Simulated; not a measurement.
## Run report: Ir, geometry relaxation (part 3 of 3)

Ir (slab, 16 atoms in the cell); DFT PBE, scalar-relativistic, plane waves, PAW, no spin polarisation; cutoff 420 eV, 6×6×1 k-mesh, Gaussian smearing of 0.1 eV. The structure derives from an entry of the Crystallography Open Database. The input holds or restrains some coordinates. It belongs to a series of runs on one base structure; here: clean slab, lower half held.

Geometry of the input (Å; fractional positions):
```
5.4739  0.0000  0.0000
-2.7370  4.7406  0.0000
0.0000  0.0000  23.7042
Ir 0.3333  0.1667  0.3586
Ir 0.3333  0.6667  0.3586
Ir 0.8333  0.1667  0.3586
Ir 0.8333  0.6667  0.3586
Ir 0.6667  0.3333  0.4529
Ir 0.6667  0.8333  0.4529
Ir 0.1667  0.3333  0.4529
Ir 0.1667  0.8333  0.4529
Ir -0.0000  0.5000  0.5471
Ir 0.0000  0.0000  0.5471
Ir 0.5000  0.5000  0.5471
Ir 0.5000  0.0000  0.5471
Ir 0.3333  0.6667  0.6414
Ir 0.3333  0.1667  0.6414
Ir 0.8333  0.6667  0.6414
Ir 0.8333  0.1667  0.6414
```

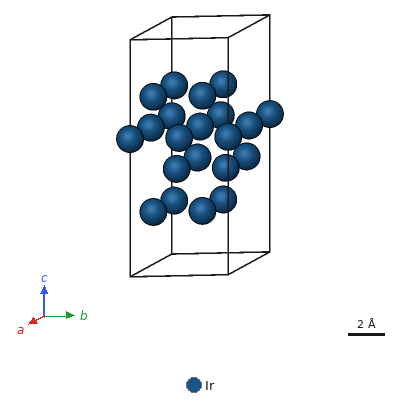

**Figure 1.** The geometry at step 3 of the log (spheres-only view of the cell of the calculation, with the vacuum cut short, seen slightly off an axis).

Log, continued:
```
  k-point 0: bands = ["-86.8920", "-86.8481", "-86.8481", "-86.8481", "-86.8277", "-86.7927", "-86.7927", "-86.7927", "-86.2734", "-86.2348", "-86.2348", "-86.2348", "-86.2347", "-86.1961", "-86.1961", "-86.1961", "-44.0635", "-44.0635", "-44.0635", "-44.0306", "-44.0110", "-44.0110", "-44.0110", "-43.7658", "-43.7658", "-43.7658", "-43.6586", "-43.6586", "-43.6586", "-43.6491", "-43.6234", "-43.6234", "-43.6234", "-43.5136", "-43.5136", "-43.5136", "-43.4715", "-43.4715", "-43.4001", "-43.4001",
      "-43.4001", "-43.3916", "-43.3916", "-43.3699", "-43.3699", "-43.3699", "-43.0242", "-43.0242", "-43.0242", "-43.0209", "-42.9892", "-42.9892", "-42.9892", "-42.9815", "-42.9815", "-42.9815", "-42.9673", "-42.9275", "-42.9275", "-42.9275", "-42.8929", "-42.8929", "-42.8576", "-42.8576", "-4.3532", "-2.8445", "-1.6605", "-1.5816", "-1.4629", "-1.4629", "-1.4629", "-1.3634", "-1.3634", "-1.3634", "-0.8129", "-0.8129", "-0.8129", "-0.3671", "-0.3671", "-0.3671",
      "-0.1863", "-0.1863", "-0.1863", "0.5744", "0.5744", "0.5744", "1.8156", "1.8156", "1.8156", "2.1081", "2.1081", "2.1081", "2.1660", "2.2491", "2.2491", "2.2576", "2.3880", "2.3880", "2.4721", "2.4721", "2.4721", "3.0199", "3.0199", "3.0799", "3.1820", "3.1820", "3.1820", "3.1820", "3.1820", "3.8910", "3.8910", "3.8910", "3.8959", "3.8959", "3.8959", "4.8274", "4.8274", "5.1730", "5.1730", "5.3472",
      "5.5124", "5.5124", "5.5124", "5.6065", "5.6065", "5.6065", "6.0947", "6.0947", "6.1252", "6.1252", "6.1252", "6.2751", "6.6313", "6.6313", "6.6313", "6.7736", "6.7736", "6.8610", "6.8610", "6.8610", "7.1242", "7.1242", "7.1242", "7.1370", "7.1370", "7.1370", "7.5517", "7.5517", "7.5517", "7.6039", "7.6039", "7.6039", "8.6550", "8.6550", "8.6550", "9.2430", "9.2430", "9.2430", "9.6937", "9.6937",
      "9.6937", "11.2219", "11.2894", "12.2709"]
  k-point 1: bands = ["-86.8891", "-86.8511", "-86.8481", "-86.8481", "-86.8253", "-86.7950", "-86.7927", "-86.7927", "-86.2709", "-86.2374", "-86.2348", "-86.2348", "-86.2321", "-86.1987", "-86.1961", "-86.1961", "-44.0435", "-44.0435", "-44.0288", "-44.0196", "-43.9936", "-43.9936", "-43.9851", "-43.7728", "-43.7637", "-43.7637", "-43.6760", "-43.6760", "-43.6557", "-43.6451", "-43.6217", "-43.6217", "-43.6135", "-43.5361", "-43.5361", "-43.5054", "-43.5022", "-43.4820", "-43.4304", "-43.3997",
      "-43.3834", "-43.3834", "-43.3709", "-43.3528", "-43.3528", "-43.3388", "-43.0443", "-43.0443", "-43.0168", "-43.0155", "-43.0095", "-43.0095", "-42.9835", "-42.9808", "-42.9808", "-42.9805", "-42.9650", "-42.9300", "-42.9291", "-42.9271", "-42.9271", "-42.9018", "-42.8941", "-42.8665", "-4.0911", "-2.5887", "-1.4690", "-1.4080", "-1.3172", "-1.2719", "-1.2719", "-1.2621", "-1.1649", "-1.1649", "-0.6828", "-0.6608", "-0.6608", "-0.3514", "-0.1712", "-0.1712",
      "-0.0732", "0.0495", "0.0495", "0.6633", "0.6633", "0.6744", "1.6392", "1.6392", "1.8339", "1.8503", "2.0027", "2.0898", "2.2051", "2.2051", "2.2382", "2.4549", "2.5194", "2.5194", "2.5421", "2.5434", "2.5962", "2.8209", "2.8716", "2.8867", "2.9706", "2.9706", "3.1993", "3.2294", "3.3286", "3.3286", "3.3783", "3.6703", "3.9250", "4.1408", "4.1408", "4.5952", "4.6593", "4.7178", "5.0904", "5.0904",
      "5.1843", "5.1876", "5.2344", "5.2434", "5.2434", "5.4613", "5.4778", "5.4960", "5.4960", "5.5932", "6.0941", "6.2664", "6.2664", "6.3559", "6.4393", "6.4485", "6.4485", "6.5367", "6.5560", "6.5560", "6.7927", "6.8888", "6.8967", "6.9397", "6.9397", "7.1614", "7.1751", "7.1933", "7.1933", "7.2832", "8.0396", "8.1382", "8.2007", "8.2007", "8.9985", "8.9985", "9.4745", "9.4745", "10.6525", "10.8477",
      "10.8477", "11.4232", "11.4670", "12.4704"]
  k-point 2: bands = ["-86.8811", "-86.8592", "-86.8481", "-86.8481", "-86.8189", "-86.8014", "-86.7927", "-86.7927", "-86.2638", "-86.2445", "-86.2348", "-86.2348", "-86.2251", "-86.2057", "-86.1961", "-86.1961", "-43.9945", "-43.9945", "-43.9900", "-43.9528", "-43.9528", "-43.9518", "-43.9230", "-43.7739", "-43.7739", "-43.7611", "-43.7026", "-43.7026", "-43.6953", "-43.6228", "-43.6228", "-43.6180", "-43.5862", "-43.5845", "-43.5845", "-43.5704", "-43.5268", "-43.5104", "-43.4829", "-43.4218",
      "-43.3418", "-43.3418", "-43.3106", "-43.3106", "-43.2851", "-43.2515", "-43.0928", "-43.0928", "-43.0583", "-43.0583", "-43.0311", "-43.0050", "-42.9942", "-42.9916", "-42.9890", "-42.9797", "-42.9797", "-42.9566", "-42.9556", "-42.9369", "-42.9263", "-42.9263", "-42.9260", "-42.8907", "-3.3659", "-1.9184", "-1.6724", "-1.0726", "-0.7868", "-0.7868", "-0.7846", "-0.7014", "-0.7014", "-0.6201", "-0.4404", "-0.1861", "-0.1789", "-0.1789", "0.1912", "0.1956",
      "0.1956", "0.6491", "0.6491", "0.9500", "0.9511", "0.9511", "1.2270", "1.3304", "1.3304", "1.5526", "1.6579", "1.9603", "2.0250", "2.0250", "2.1487", "2.3552", "2.3552", "2.5007", "2.5384", "2.5791", "2.7271", "2.7282", "2.7380", "2.7380", "2.8537", "3.0480", "3.0480", "3.0603", "3.1812", "3.1959", "3.6469", "3.7332", "3.7332", "3.8966", "3.9263", "3.9629", "3.9732", "3.9732", "3.9794", "4.1122",
      "4.2045", "4.2172", "4.2172", "4.5861", "4.7961", "5.0046", "5.0046", "5.0246", "5.2662", "5.3265", "5.3994", "5.3994", "5.5393", "5.5393", "5.5656", "5.7034", "5.9955", "6.0903", "6.0994", "6.1995", "6.2913", "6.2913", "6.3494", "6.7904", "6.7904", "6.8380", "6.9635", "7.1704", "7.1704", "7.3852", "7.9754", "8.7662", "8.7662", "9.2625", "9.2625", "9.5976", "9.8893", "10.1919", "10.1919", "11.9660",
      "11.9837", "11.9837", "12.0350", "12.2947"]
  k-point 6: bands = ["-86.8647", "-86.8647", "-86.8647", "-86.8426", "-86.8058", "-86.8058", "-86.8058", "-86.7884", "-86.2493", "-86.2493", "-86.2493", "-86.2300", "-86.2106", "-86.2106", "-86.2106", "-86.1912", "-43.9391", "-43.9391", "-43.9391", "-43.9112", "-43.8974", "-43.8957", "-43.8316", "-43.8316", "-43.8316", "-43.7651", "-43.7274", "-43.7274", "-43.7274", "-43.6694", "-43.6392", "-43.5977", "-43.5977", "-43.5977", "-43.5743", "-43.5743", "-43.5743", "-43.5019", "-43.5019", "-43.5019",
      "-43.2712", "-43.2502", "-43.2359", "-43.2188", "-43.1984", "-43.1984", "-43.1984", "-43.1648", "-43.1648", "-43.1648", "-43.0023", "-43.0023", "-43.0023", "-42.9912", "-42.9912", "-42.9912", "-42.9747", "-42.9665", "-42.9665", "-42.9665", "-42.9410", "-42.9410", "-42.9410", "-42.9205", "-1.8028", "-1.8028", "-1.8028", "-0.7586", "-0.7586", "-0.7586", "0.0584", "0.0585", "0.0738", "0.1804", "0.1804", "0.1804", "0.3351", "0.3351", "0.3351", "0.6784",
      "0.6784", "0.6784", "0.7447", "0.8501", "1.0549", "1.0549", "1.0549", "1.0688", "1.2375", "1.3254", "1.3254", "1.3254", "1.8282", "1.8282", "1.8282", "2.1164", "2.1164", "2.1164", "2.1898", "2.1898", "2.1898", "2.1963", "2.2177", "2.4343", "2.4343", "2.4343", "3.1030", "3.1147", "3.1488", "3.1718", "3.2909", "3.2909", "3.2909", "3.4056", "3.4056", "3.4056", "3.9395", "3.9395", "3.9395", "4.1258",
      "4.1258", "4.1258", "4.2645", "4.6666", "4.6666", "4.6666", "4.7178", "4.7702", "5.2453", "5.2453", "5.2453", "5.6621", "5.6621", "5.6621", "5.7241", "5.7241", "5.7241", "5.8332", "6.1039", "6.1039", "6.1039", "6.2472", "6.2472", "6.2472", "6.3142", "6.4373", "6.4415", "6.5235", "6.5235", "6.5235", "7.4487", "7.4487", "7.4487", "9.5848", "9.5848", "9.5848", "11.4302", "11.5490", "11.5518", "11.8941",
      "11.8941", "11.8941", "12.3490", "13.1869"]
--- Relaxed structure (4 steps of the walk, 3 accepted, 0 SCFs on fresh bases) ---
  F+E_penalty+E_count = -190957.70591709 eV   max|allowed force component| = 8.253e-3 eV/Å
  atoms:
    - { symbol: Ir, position: [0.33333333333333337, 0.16666666666666666, 0.358586627] }
    - { symbol: Ir, position: [0.3333333333333334, 0.6666666666666667, 0.358586627] }
    - { symbol: Ir, position: [0.8333333333333334, 0.16666666666666669, 0.358586627] }
    - { symbol: Ir, position: [0.8333333333333335, 0.6666666666666667, 0.358586627] }
    - { symbol: Ir, position: [0.6666666666666665, 0.33333333333333337, 0.452862209] }
    - { symbol: Ir, position: [0.6666666666666666, 0.8333333333333334, 0.452862209] }
    - { symbol: Ir, position: [0.16666666666666669, 0.3333333333333334, 0.452862209] }
    - { symbol: Ir, position: [0.16666666666666669, 0.8333333333333333, 0.452862209] }
    - { symbol: Ir, position: [5.551115123125783e-17, 0.5, 0.5455608431767003] }
    - { symbol: Ir, position: [5.782411586052367e-18, 1.0661056106799543e-17, 0.5455608431767003] }
    - { symbol: Ir, position: [0.5, 0.5000000000000001, 0.5455608431767003] }
    - { symbol: Ir, position: [0.49999999999999994, 1.066105610706202e-17, 0.5455608431767003] }
    - { symbol: Ir, position: [0.3333333333333334, 0.6666666666666667, 0.6380663597189123] }
    - { symbol: Ir, position: [0.33333333333333337, 0.16666666666666666, 0.6380663597189123] }
    - { symbol: Ir, position: [0.8333333333333335, 0.6666666666666667, 0.6380663597189123] }
    - { symbol: Ir, position: [0.8333333333333334, 0.16666666666666669, 0.6380663597189123] }
```

Trajectory as extended XYZ (Å, eV, eV/Å), 4 frames, from step=1 to step=4:
```
16
Lattice="5.4739 0.0000 0.0000 -2.7370 4.7406 0.0000 0.0000 0.0000 23.7042" Properties=species:S:1:pos:R:3:forces:R:3 step=1 energy=-190957.63375
Ir    1.3685    0.7901    8.5000    0.0000   0.0000   0.4672
Ir    0.0000    3.1604    8.5000    0.0000   0.0000   0.4672
Ir    4.1055    0.7901    8.5000    0.0000   0.0000   0.4672
Ir    2.7370    3.1604    8.5000    0.0000   0.0000   0.4672
Ir    2.7370    1.5802   10.7347    0.0000   0.0000  -0.0545
Ir    1.3685    3.9505   10.7347    0.0000   0.0000  -0.0545
Ir    0.0000    1.5802   10.7347    0.0000   0.0000  -0.0545
Ir   -1.3685    3.9505   10.7347    0.0000   0.0000  -0.0545
Ir   -1.3685    2.3703   12.9695    0.0000   0.0000   0.0545
Ir    0.0000    0.0000   12.9695    0.0000   0.0000   0.0545
Ir    1.3685    2.3703   12.9695    0.0000   0.0000   0.0545
Ir    2.7370    0.0000   12.9695    0.0000   0.0000   0.0545
Ir    0.0000    3.1604   15.2042    0.0000   0.0000  -0.4672
Ir    1.3685    0.7901   15.2042    0.0000   0.0000  -0.4672
Ir    2.7370    3.1604   15.2042    0.0000   0.0000  -0.4672
Ir    4.1055    0.7901   15.2042    0.0000   0.0000  -0.4672
16
Lattice="5.4739 0.0000 0.0000 -2.7370 4.7406 0.0000 0.0000 0.0000 23.7042" Properties=species:S:1:pos:R:3:forces:R:3 step=2 energy=-190957.52633 accepted=F
Ir    1.3685    0.7901    8.5000    0.0000   0.0000   0.2935
Ir    0.0000    3.1604    8.5000    0.0000   0.0000   0.2935
Ir    4.1055    0.7901    8.5000    0.0000   0.0000   0.2935
Ir    2.7370    3.1604    8.5000    0.0000   0.0000   0.2935
Ir    2.7370    1.5802   10.7347    0.0000   0.0000  -0.9744
Ir    1.3685    3.9505   10.7347    0.0000   0.0000  -0.9744
Ir    0.0000    1.5802   10.7347    0.0000   0.0000  -0.9744
Ir   -1.3685    3.9505   10.7347    0.0000   0.0000  -0.9744
Ir   -1.3685    2.3703   12.8828    0.0000   0.0000  -0.2264
Ir    0.0000    0.0000   12.8828    0.0000   0.0000  -0.2264
Ir    1.3685    2.3703   12.8828    0.0000   0.0000  -0.2264
Ir    2.7370    0.0000   12.8828    0.0000   0.0000  -0.2264
Ir    0.0000    3.1604   15.0094    0.0000   0.0000   0.9075
Ir    1.3685    0.7901   15.0094    0.0000   0.0000   0.9075
Ir    2.7370    3.1604   15.0094    0.0000   0.0000   0.9075
Ir    4.1055    0.7901   15.0094    0.0000   0.0000   0.9075
16
Lattice="5.4739 0.0000 0.0000 -2.7370 4.7406 0.0000 0.0000 0.0000 23.7042" Properties=species:S:1:pos:R:3:forces:R:3 step=3 energy=-190957.70540
Ir    1.3685    0.7901    8.5000    0.0000   0.0000   0.3929
Ir    0.0000    3.1604    8.5000    0.0000   0.0000   0.3929
Ir    4.1055    0.7901    8.5000    0.0000   0.0000   0.3929
Ir    2.7370    3.1604    8.5000    0.0000   0.0000   0.3929
Ir    2.7370    1.5802   10.7347    0.0000   0.0000  -0.4116
Ir    1.3685    3.9505   10.7347    0.0000   0.0000  -0.4116
Ir    0.0000    1.5802   10.7347    0.0000   0.0000  -0.4116
Ir   -1.3685    3.9505   10.7347    0.0000   0.0000  -0.4116
Ir   -1.3685    2.3703   12.9305    0.0000   0.0000  -0.0331
Ir    0.0000    0.0000   12.9305    0.0000   0.0000  -0.0331
Ir    1.3685    2.3703   12.9305    0.0000   0.0000  -0.0331
Ir    2.7370    0.0000   12.9305    0.0000   0.0000  -0.0331
Ir    0.0000    3.1604   15.1190    0.0000   0.0000   0.0518
Ir    1.3685    0.7901   15.1190    0.0000   0.0000   0.0518
Ir    2.7370    3.1604   15.1190    0.0000   0.0000   0.0518
Ir    4.1055    0.7901   15.1190    0.0000   0.0000   0.0518
16
Lattice="5.4739 0.0000 0.0000 -2.7370 4.7406 0.0000 0.0000 0.0000 23.7042" Properties=species:S:1:pos:R:3:forces:R:3 step=4 energy=-190957.70592
Ir    1.3685    0.7901    8.5000    0.0000   0.0000   0.3963
Ir    0.0000    3.1604    8.5000    0.0000   0.0000   0.3963
Ir    4.1055    0.7901    8.5000    0.0000   0.0000   0.3963
Ir    2.7370    3.1604    8.5000    0.0000   0.0000   0.3963
Ir    2.7370    1.5802   10.7347    0.0000   0.0000  -0.3917
Ir    1.3685    3.9505   10.7347    0.0000   0.0000  -0.3917
Ir    0.0000    1.5802   10.7347    0.0000   0.0000  -0.3917
Ir   -1.3685    3.9505   10.7347    0.0000   0.0000  -0.3917
Ir   -1.3685    2.3703   12.9321    0.0000   0.0000  -0.0083
Ir    0.0000    0.0000   12.9321    0.0000   0.0000  -0.0083
Ir    1.3685    2.3703   12.9321    0.0000   0.0000  -0.0083
Ir    2.7370    0.0000   12.9321    0.0000   0.0000  -0.0083
Ir    0.0000    3.1604   15.1248    0.0000   0.0000   0.0037
Ir    1.3685    0.7901   15.1248    0.0000   0.0000   0.0037
Ir    2.7370    3.1604   15.1248    0.0000   0.0000   0.0037
Ir    4.1055    0.7901   15.1248    0.0000   0.0000   0.0037
```

Key numbers:

| quantity | value |
| --- | --- |
| outcome | converged under the restraints of the input |
| electrons treated | 272 |
| free energy | −190957.7059 eV |
| work function, top face | 5.44 eV |
| work function, bottom face | 5.46 eV |
| Fermi energy | 6.032 eV |
| gap on the k-point mesh | none (metallic) |
| final volume | 615.11 Å³ |
| work function (upper face) | 5.44 eV |
| largest force (length of the vector) at the end, held atoms and coordinates included | 0.396 eV/Å |
| hardware | 4 threads of Intel Xeon @ 2.50GHz (Skylake/Cascade Lake), 64 GiB of memory available, shared host |
| wall time | 72 s (CPU time 4.7 min) |
| peak memory | 2.3 GiB |

Remarks:

Warnings of the run: the exchange-correlation potential is rough where the density is thin. Spin–orbit coupling is left out, which matters for Ir.
